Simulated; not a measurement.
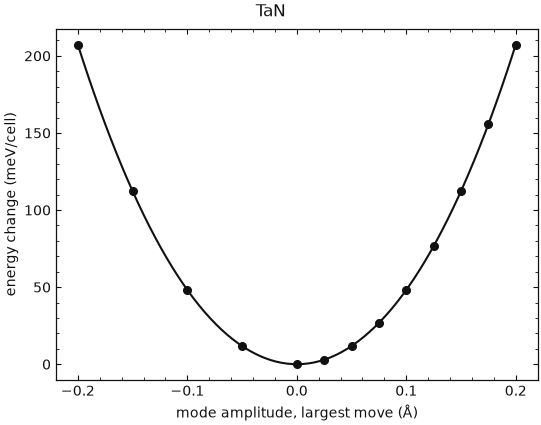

The plot gives the computed energy change against mode amplitude for TaN, space group Fm-3m (No. 225).

Structure:
```yaml
crystal:
  lattice:
    - [0.00000, 2.18784, 2.18784]
    - [2.18784, 0.00000, 2.18784]
    - [2.18784, 2.18784, 0.00000]
  atoms:
    - { symbol: Ta, position: [0.50000, 0.50000, 0.50000] }
    - { symbol: N, position: [0.00000, 0.00000, 0.00000] }
```

Displacement pattern for amplitude 1 (x, y, z for each atom, in the order of the cell):
```csv
atom,x,y,z
Ta1,-0.04,-0.04,-0.04
N2,0.58,0.58,0.58
```

How it was computed, with an electronic-structure code: a normal mode of the cell frozen into a crystal at growing amplitude, by plane-wave density functional theory with PAW datasets, free energies less that of the undisturbed cell, pressure positive in compression; scalar-relativistic. Level: PBEsol, no spin polarisation.

```json
{"setting": "wave cutoff", "value": "420 eV"}
{"setting": "k mesh", "value": "24×24×24"}
{"setting": "occupations", "value": "Gaussian"}
{"setting": "smearing width", "value": "0.15 eV"}
{"setting": "k shift", "value": "(0, 0, 0) (mesh steps)"}
{"setting": "start", "value": "relaxed"}
```

The points at mode amplitude −0.15, −0.05, 0.1 and 0.2 follow from computed ones by symmetry.

From this curve and the settings, what does the calculation give for the force along the mode and pressure at the same points?

The force along the mode falls from 2.23 eV/Å at mode amplitude −0.200 Å to −2.23 eV/Å at 0.200 Å, and changes sign near 0.000 Å. The pressure goes from 7.948 GPa at mode amplitude −0.200 Å to 7.948 GPa at 0.200 Å, not monotonically, with a low of 0.017 GPa at 0.000 Å.

```csv
"mode amplitude, largest move (Å)",force along the mode (eV/Å),pressure (GPa)
-0.200,2.23,7.948
-0.150,1.58,4.518
-0.100,0.99,2.033
-0.050,0.47,0.524
0.000,0.00,0.017
0.025,-0.23,0.144
0.050,-0.47,0.524
0.075,-0.73,1.155
0.100,-0.99,2.033
0.125,-1.28,3.156
0.150,-1.58,4.518
0.175,-1.90,6.116
0.200,-2.23,7.948
```

Cost: 9 of the runs behind this (PBEsol single point; inputs of 2 atoms) needed 14 to 27 s of wall time each (median 25 s), on 1 to 2 threads of Arm Neoverse V1. Launch command of the longest: `dft run input.yaml --threads 2 --pin off --max-ram 5120MiB --backend cpu --events-out ev --progress --plain --runs-dir out`. The hosts were shared, and the program was a development build.
